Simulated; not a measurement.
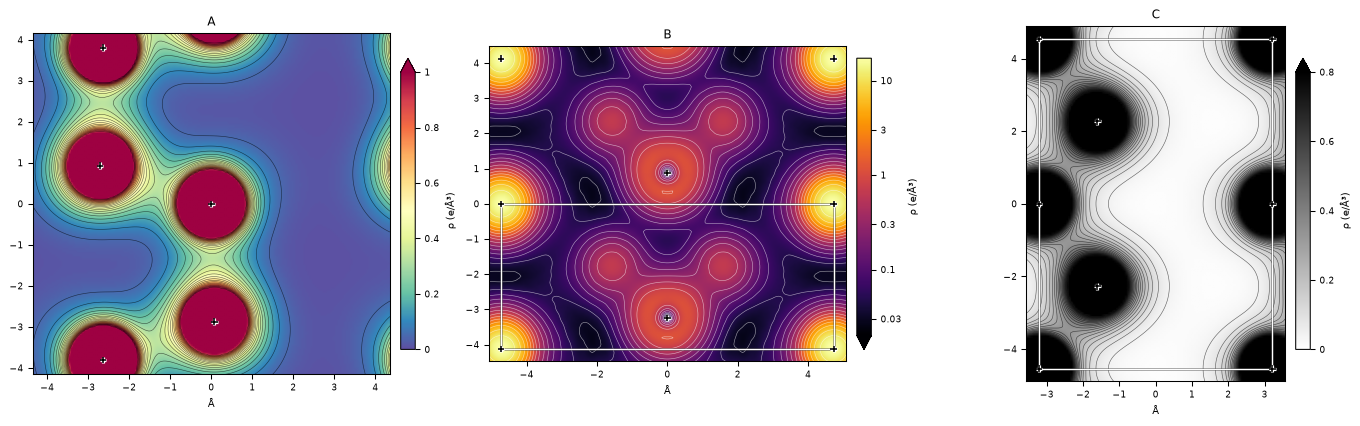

The valence electron density of 3 systems, each on a plane through atoms (crosses mark nuclei in the plane).

Level of theory: DFT, HSE06, plane waves, PAW.

System 1: HgS, the (11̄0) plane of the conventional cell. Space group P3₂21; started from the measured structure prototype, which need not be the ambient phase; changed on purpose from its base cell (hydrostatic strain -0.8%).

System 2: InAs, the (101) plane of the conventional cell. Space group F-43m; started from the measured structure prototype, which need not be the ambient phase; changed on purpose from its base cell (hydrostatic strain +5.1%); computed pressure about −6 GPa in this cell.

```cif
data_structure
_symmetry_space_group_name_H-M 'P 1'
_symmetry_Int_Tables_number 1
_cell_length_a 6.4220
_cell_length_b 6.4220
_cell_length_c 6.4220
_cell_angle_alpha 90.000
_cell_angle_beta 90.000
_cell_angle_gamma 90.000
_cell_volume 264.85
loop_
_atom_site_label
_atom_site_type_symbol
_atom_site_fract_x
_atom_site_fract_y
_atom_site_fract_z
_atom_site_occupancy
In1 In 0.50000 0.50000 0.00000 1
In2 In 0.00000 0.50000 0.50000 1
In3 In 0.00000 0.00000 0.00000 1
In4 In 0.50000 0.00000 0.50000 1
As1 As 0.25000 0.75000 0.25000 1
As2 As 0.75000 0.75000 0.75000 1
As3 As 0.75000 0.25000 0.25000 1
As4 As 0.25000 0.25000 0.75000 1
```

System 3: InSb, the (100) plane of the conventional cell. Space group Cmc2₁; started from the wurtzite prototype, which need not be the ambient phase; changed on purpose from its base cell (uniaxial x strain +5.0%).

> Match each panel to its system.

Panel A is system 3, InSb: the plane holds In and Sb. In–Sb (2.87 Å): ρ at the midpoint is about 0.34 e/Å³. Panel B is system 1, HgS: the plane holds Hg and S. Panel C is system 2, InAs: the plane holds In and As. In–As (2.78 Å): the density is about 0.34 e/Å³ at the midpoint.

Timing: 3 timed runs behind this (HSE06 single point; inputs of 2 to 6 atoms) took 2.9 to 5.4 min of wall time each, on 4 threads of Intel Xeon at 2.5 GHz (Skylake/Cascade Lake). Launch command: `dft run input.yaml --threads 4 --pin off --max-ram 4608MiB --backend cpu --events-out ev --progress --plain --runs-dir out`. The hosts were shared, and the program was a development build.
